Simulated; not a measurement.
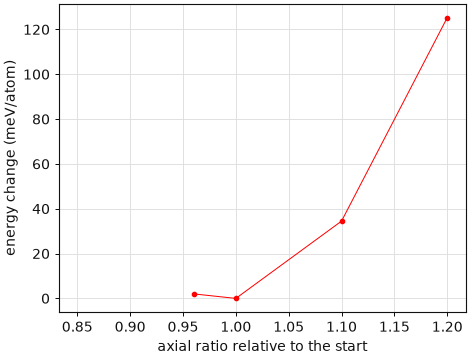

The figure shows the energy change against relative axial ratio for Au, space group Cmcm (No. 63).

Structure:
```xyz
2
Lattice="1.4113 -2.5559 0.0000 1.4113 2.5559 0.0000 0.0000 0.0000 4.8932" Properties=species:S:1:pos:R:3 pbc="T T T"
Au    1.4113   -0.8451    1.2233
Au    1.4113    0.8451    3.6699
```

How it was computed, with an electronic-structure code: deformation of a crystal at fixed volume, lengths along the axis scaled against those across it, fractional coordinates fixed, by plane-wave density functional theory with PAW datasets, free energies less that of the undisturbed cell; scalar-relativistic. Level: PBEsol, no spin polarisation.

```
       setting                              value
   wave cutoff                             420 eV
        k mesh                           22×22×12
   occupations                           Gaussian
smearing width                            0.15 eV
       k shift             (0, 0, 0) (mesh steps)
         start                           as given
          path                              axial
axis direction  (0, 0, 1) (Cartesian unit vector)
```

The points at relative axial ratio 0.85 and 0.92 are left out of the plot. What values does the calculation give there?

| axial ratio relative to the start | energy change (meV/atom) |
| --- | --- |
| 0.85 | 56 |
| 0.92 | 14 |

Keep in mind: reference crystal is not relaxed; the atomic fractions, and in a volume scan the shape, are frozen while scaling, which makes layered, chain and framework solids too stiff.

Time and hardware: 6 of the runs behind this (PBEsol single point; inputs of 2 atoms) took 13 to 21 s of wall time each (median 14 s), on one thread of Intel Xeon 6975P-C (Granite Rapids). Launch command: `dft run input.yaml --threads 1 --pin off --max-ram 2560MiB --backend cpu --events-out ev --progress --plain --runs-dir out`. The hosts were shared with other jobs. The program was a development build.
